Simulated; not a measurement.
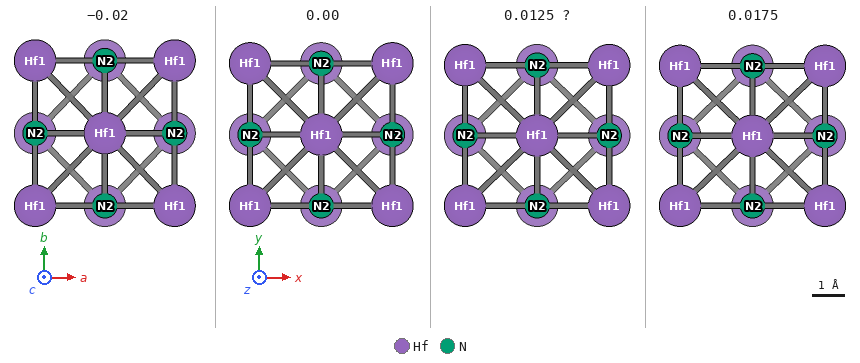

A scan of solid HfN (Fm-3m): the cell is strained along x and oppositely along y, with the atoms kept at their fractional coordinates. x, y and z are the Cartesian axes of the input. A ball-and-stick model of the conventional cell (4 times the calculation's cell), seen along the c axis. Lengths and directions refer to the drawn axes.

Level of theory: DFT PBEsol, scalar-relativistic, plane waves, PAW. (plane-wave cutoff 420 eV; k-point mesh 18 × 18 × 18; occupations gaussian; smearing width 0.15 eV; no spin polarisation). Energies (free energies at the smearing named) are counted from the cell as listed in its source, which wasn't relaxed.

```tsv
strain	energy change (meV/atom)
−0.0200	13.8
−0.0100	3.4
0.0000	0.0
0.0025	0.2
0.0050	0.9
0.0075	1.9
0.0125	?
0.0150	7.7
0.0175	10.5
```

Question: Estimate the missing energy from the other rows, and compare with the calculation.

Answer: A straight line between the two neighbours gives 5.8 meV/atom. A cubic through the four nearest rows (0.0050, 0.0075, 0.0150, 0.0175) gives, with Lagrange weights, (−0.2000)(0.9) + (0.5000)(1.9) + (1.0000)(7.7) + (−0.3000)(10.5) = 5.3 meV/atom. The calculation gives 5.3 meV/atom, so the cubic is right to the digits shown and the straight line 0.5 meV/atom too high, as the curve bends upwards here.

The whole profile:

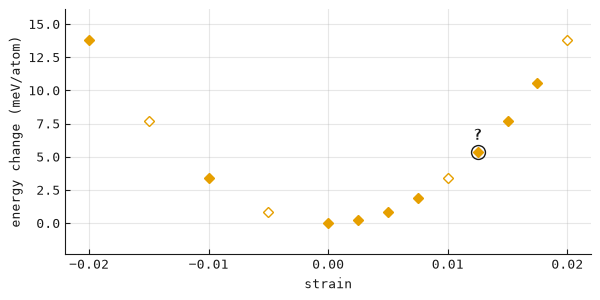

Time and hardware: 9 of the runs behind this (PBEsol single point; inputs of 2 atoms) took 2.9 to 24 s of wall time each (median 24 s), on one thread of Arm Neoverse V1 or Intel Xeon 6975P-C (Granite Rapids). Launch command: `dft run input.yaml --threads 1 --pin off --max-ram 2560MiB --backend cpu --events-out ev --progress --plain --runs-dir out`. The hosts were shared, so the times are rough. The program was a development build.
